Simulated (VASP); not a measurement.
# Density-of-states run, with input and output: HgS (part 1 of 2)

System: HgS (F-43m, 2 atoms in the cell).
Method: Kohn-Sham DFT of a periodic cell, LAK, VASP PAW PBE potentials, minimal, release 54 (VASP 6.6.1).

The structure derives from an entry of the Crystallography Open Database. It belongs to a series of runs on one base structure; here: volume scaled by 0.96.

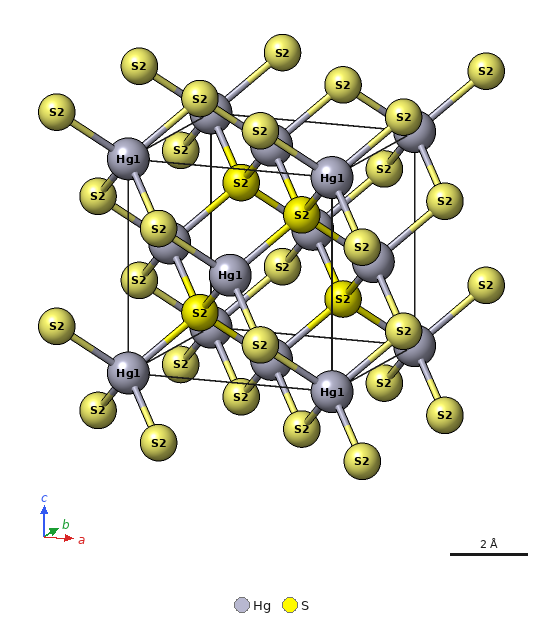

Figure 1. The structure (ball-and-stick view of the cell 4 times as large as that of the calculation, set on its symmetry axes, seen slightly off an axis; neighbours outside the cell are drawn fainter; atoms are numbered from 1 in the order of the input).

Key numbers:

```json
{"quantity": "outcome", "value": "converged"}
{"quantity": "space group (tolerance 0.01 Å)", "value": "F-43m (216)"}
{"quantity": "electrons treated", "value": "18"}
{"quantity": "free energy", "value": "55.8941 eV"}
{"quantity": "Fermi energy of the self-consistent step", "value": "2.494 eV"}
{"quantity": "gap on the k-point mesh", "value": "0.18 eV"}
{"quantity": "pressure", "value": "10.06 GPa"}
{"quantity": "largest force (length of the vector)", "value": "under 0.001 eV/Å"}
{"quantity": "hardware", "value": "1 thread of Intel Xeon (Sapphire Rapids), 64 GiB of memory available, shared host"}
```

The cell is under a pressure of 10.1 GPa at this level, so it is not at its equilibrium volume.

INCAR:
```
SYSTEM = HgS
PREC = Accurate
ENCUT = 500
EDIFF = 1E-7
ISMEAR = -5
SIGMA = 0.05
LREAL = .False.
LASPH = .True.
NELM = 80
ALGO = Normal
ISIF = 2
LWAVE = .False.
LCHARG = .False.
LNONCOLLINEAR = .True.
MAGMOM = 0 0 0 0 0 0
LORBIT = 11
METAGGA = LAK
LMIXTAU = .True.
NBANDS = 30
NEDOS = 1001
```

KPOINTS:
```
regular mesh
0
Gamma
  6 6 6
  0 0 0
```

POSCAR:
```
HgS
4.0819
    0.000000000000      0.707098811607      0.707098811607
    0.707098811607      0.000000000000      0.707098811607
    0.707098811607      0.707098811607      0.000000000000
Hg S
1 1
Direct
    0.0000000000      0.0000000000      0.0000000000
    0.7500000000      0.7500000000      0.7500000000
```

Run as:
```bash
cat potpaw_PBE.54/Hg/POTCAR potpaw_PBE.54/S/POTCAR > POTCAR
mpirun -np 1 vasp_ncl > vasp.out
```

OSZICAR:
```
N       E                     dE             d eps       ncg     rms          rms(c)
DAV:   1     0.181527462441E+03    0.18153E+03   -0.82356E+03  1320   0.106E+03
DAV:   2     0.513157747578E+02   -0.13021E+03   -0.12220E+03  1452   0.284E+02
DAV:   3     0.447318388867E+02   -0.65839E+01   -0.65264E+01  1570   0.647E+01
DAV:   4     0.446785467436E+02   -0.53292E-01   -0.53267E-01  1516   0.582E+00
DAV:   5     0.446778955340E+02   -0.65121E-03   -0.65114E-03  1594   0.650E-01    0.125E+01
DAV:   6     0.562162496180E+02    0.11538E+02   -0.10919E+01  1382   0.490E+01    0.150E+01
DAV:   7     0.558875604358E+02   -0.32869E+00   -0.57017E-01  1416   0.822E+00    0.103E+01
DAV:   8     0.559554682320E+02    0.67908E-01   -0.56990E-01  1356   0.888E+00    0.200E+00
DAV:   9     0.558415079030E+02   -0.11396E+00   -0.32643E-01  1398   0.539E+00    0.102E+00
DAV:  10     0.559335149064E+02    0.92007E-01   -0.29272E-01  1374   0.522E+00    0.741E-01
DAV:  11     0.559624345539E+02    0.28920E-01   -0.33985E-02  1422   0.222E+00    0.443E-01
DAV:  12     0.559351702486E+02   -0.27264E-01   -0.20291E-02  1356   0.172E+00    0.289E-01
DAV:  13     0.558969794047E+02   -0.38191E-01   -0.28683E-02  1344   0.180E+00    0.148E-01
DAV:  14     0.558951739756E+02   -0.18054E-02   -0.13728E-03  1540   0.345E-01    0.167E-01
DAV:  15     0.558943777059E+02   -0.79627E-03   -0.74375E-04  1410   0.310E-01    0.188E-01
DAV:  16     0.558858155246E+02   -0.85622E-02   -0.86432E-03  1326   0.139E+00    0.590E-01
DAV:  17     0.558836896103E+02   -0.21259E-02   -0.15029E-04  1458   0.149E-01    0.482E-01
DAV:  18     0.558865727608E+02    0.28832E-02   -0.32214E-04  1392   0.216E-01    0.223E-01
DAV:  19     0.558944999385E+02    0.79272E-02   -0.90103E-03  1320   0.133E+00    0.227E-01
DAV:  20     0.558941223189E+02   -0.37762E-03   -0.75357E-04  1374   0.338E-01    0.105E-01
DAV:  21     0.558941393469E+02    0.17028E-04   -0.10387E-04  1428   0.804E-02    0.114E-02
DAV:  22     0.558941454244E+02    0.60775E-05   -0.21967E-05  1422   0.545E-02    0.192E-02
DAV:  23     0.558941368339E+02   -0.85905E-05   -0.24800E-06  1452   0.176E-02    0.299E-02
DAV:  24     0.558941376864E+02    0.85253E-06   -0.16024E-06  1410   0.158E-02    0.924E-03
DAV:  25     0.558941359851E+02   -0.17014E-05   -0.27768E-06  1374   0.197E-02    0.125E-03
DAV:  26     0.558941361116E+02    0.12649E-06   -0.61405E-08  1154   0.300E-03    0.122E-03
DAV:  27     0.558941360458E+02   -0.65771E-07   -0.29293E-08  1016   0.217E-03
   1 F= 0.55894136E+02 E0= 0.55894136E+02  d E =0.000000E+00  mag=     0.0000     0.0000     0.0000
```

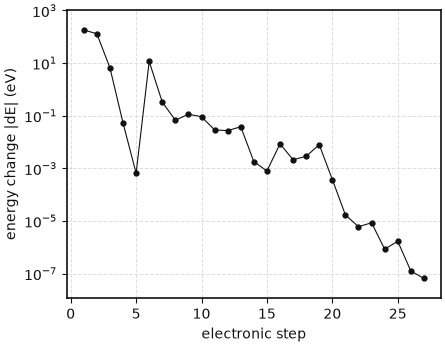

Figure 2. Convergence of the self-consistent field: energy change |dE| against the electronic step. It takes 27 electronic steps. The density is held fixed in the first few steps, and dE rises again when its update begins.

Parts of OUTCAR:
```
SYSTEM = HgS
   PREC = Accurate
   ENCUT = 500
   EDIFF = 1E-7
   ISMEAR = -5
   LREAL = .False.
   LASPH = .True.
   NELM = 80
   ISIF = 2
   LNONCOLLINEAR = .True.
   LORBIT = 11
   METAGGA = LAK

 ion  position               nearest neighbor table
   1  0.000  0.000  0.000-   2 2.50   2 2.50   2 2.50   2 2.50
   2  0.750  0.750  0.750-   1 2.50   1 2.50   1 2.50   1 2.50

  LATTYP: Found a face centered cubic cell.
 ALAT       =     5.7726132782

  Lattice vectors:

 A1 = (   0.0000000000,   2.8863066391,   2.8863066391)
 A2 = (   2.8863066391,   0.0000000000,   2.8863066391)
 A3 = (   2.8863066391,   2.8863066391,   0.0000000000)

Analysis of symmetry for initial positions (statically):
=====================================================================
 Subroutine PRICEL returns:
 Original cell was already a primitive cell.

 Routine SETGRP: Setting up the symmetry group for a
 face centered cubic supercell.

 Subroutine GETGRP returns: Found 24 space group operations
 (whereof 24 operations were pure point group operations)
 out of a pool of 48 trial point group operations.

The static configuration has the point symmetry T_d .

Analysis of symmetry for dynamics (positions and initial velocities):
=====================================================================
 Subroutine PRICEL returns:
 Original cell was already a primitive cell.

 Routine SETGRP: Setting up the symmetry group for a
 face centered cubic supercell.

 Subroutine GETGRP returns: Found 24 space group operations
 (whereof 24 operations were pure point group operations)
 out of a pool of 48 trial point group operations.

The dynamic configuration has the point symmetry T_d .

Analysis of structural, dynamic, and magnetic symmetry:
=====================================================================
 Subroutine PRICEL returns:
 Original cell was already a primitive cell.

 Routine SETGRP: Setting up the symmetry group for a
 face centered cubic supercell.

 Subroutine GETGRP returns: Found 24 space group operations
 (whereof 24 operations were pure point group operations)
 out of a pool of 48 trial point group operations.

The overall configuration has the point symmetry T_d .

 Subroutine INISYM returns: Found 24 space group operations
 (whereof 24 operations are pure point group operations),
 and found     1 'primitive' translations

----------------------------------------------------------------------------------------

                                     Primitive cell

  volume of cell :      48.0903

  direct lattice vectors                    reciprocal lattice vectors
     0.000000000  2.886306639  2.886306639    -0.173231767  0.173231767  0.173231767
     2.886306639  0.000000000  2.886306639     0.173231767 -0.173231767  0.173231767
     2.886306639  2.886306639  0.000000000     0.173231767  0.173231767 -0.173231767

  length of vectors
     4.081853994  4.081853994  4.081853994     0.300046222  0.300046222  0.300046222

  position of ions in fractional coordinates (direct lattice)
     0.000000000  0.000000000  0.000000000
     0.750000000  0.750000000  0.750000000

  ion indices of the primitive-cell ions
   primitive index   ion index
                 1           1
                 2           2

----------------------------------------------------------------------------------------

 KPOINTS: regular mesh

Automatic generation of k-mesh.
 Grid dimensions read from file:
 generate k-points for:    6    6    6

 Generating k-lattice:

  Cartesian coordinates                     Fractional coordinates (reciprocal lattice)
    -0.028871961  0.028871961  0.028871961     0.166666667  0.000000000  0.000000000
     0.028871961 -0.028871961  0.028871961     0.000000000  0.166666667  0.000000000
     0.028871961  0.028871961 -0.028871961     0.000000000  0.000000000  0.166666667

  Length of vectors
     0.050007704  0.050007704  0.050007704

  Shift w.r.t. Gamma in fractional coordinates (k-lattice)
     0.000000000  0.000000000  0.000000000

 TETIRR: Found     53 inequivalent tetrahedra from     1296

 Subroutine IBZKPT returns following result:
 ===========================================

 Found     22 irreducible k-points:

 Following reciprocal coordinates:
            Coordinates               Weight
  0.000000  0.000000  0.000000      1.000000
  0.166667  0.000000  0.000000      4.000000
 -0.166667  0.000000  0.000000      4.000000
  0.333333  0.000000  0.000000      4.000000
 -0.333333  0.000000  0.000000      4.000000
  0.500000  0.000000  0.000000      4.000000
  0.166667  0.166667  0.000000      6.000000
  0.333333  0.166667  0.000000     12.000000
 -0.333333 -0.166667  0.000000     12.000000
  0.500000  0.166667  0.000000     12.000000
  0.500000 -0.166667  0.000000     12.000000
 -0.333333  0.166667  0.000000     12.000000
  0.333333 -0.166667  0.000000     12.000000
 -0.166667  0.166667  0.000000     12.000000
  0.333333  0.333333  0.000000      6.000000
  0.500000  0.333333  0.000000     12.000000
  0.500000 -0.333333  0.000000     12.000000
 -0.333333  0.333333  0.000000     12.000000
  0.500000  0.500000  0.000000      3.000000
  0.500000  0.333333  0.166667     24.000000
 -0.333333  0.333333  0.166667     24.000000
 -0.333333  0.500000  0.166667     12.000000
```
